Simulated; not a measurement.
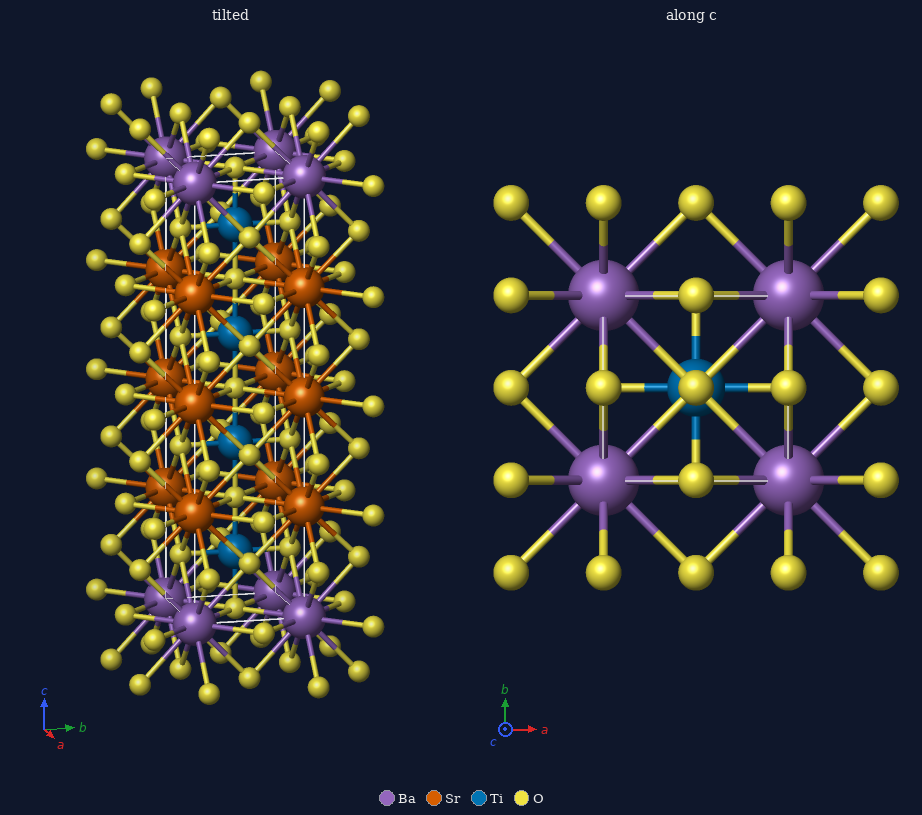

Ball-and-stick representation of a periodic structure, projected slightly off an axis and along the c axis. The conventional unit cell is drawn as a box. A few atoms beyond the faces are included.

BaSr₃Ti₄O₁₂, space group P4/mmm (No. 123), a = 4.04 Å, b = 4.04 Å, c = 16.15 Å, α = 90.00°, β = 90.00°, γ = 90.00°.

Calculation details: DFT PBEsol, scalar-relativistic, plane waves, PAW; 420 eV cutoff, an 8×8×2 sampling of the Brillouin zone, Gaussian smearing of 0.02 eV, no spin polarisation.

**Classify it as metallic or gapped, with the value.**

A semiconductor at this level, with a gap of 1.66 eV on the k-mesh (the true edges may lie between mesh points, so the gap can be somewhat smaller).

Its origin is a structure listed in the Materials Project. It was relaxed at fixed volume with the program, DFT PBEsol, scalar-relativistic, plane waves, PAW.

At this level of theory the run's own cell isn't at rest (stretched, at -14 GPa), so its distances can differ from those at equilibrium, the more so the softer the solid.

Time and hardware: the PBEsol fixed-volume relaxation behind this (20 atoms in its input) took 2.2 min of wall time on 4 threads of Intel Xeon at 2.5 GHz (Skylake/Cascade Lake), with a peak memory of 1.3 GiB. The host was shared, and the program was a development build.
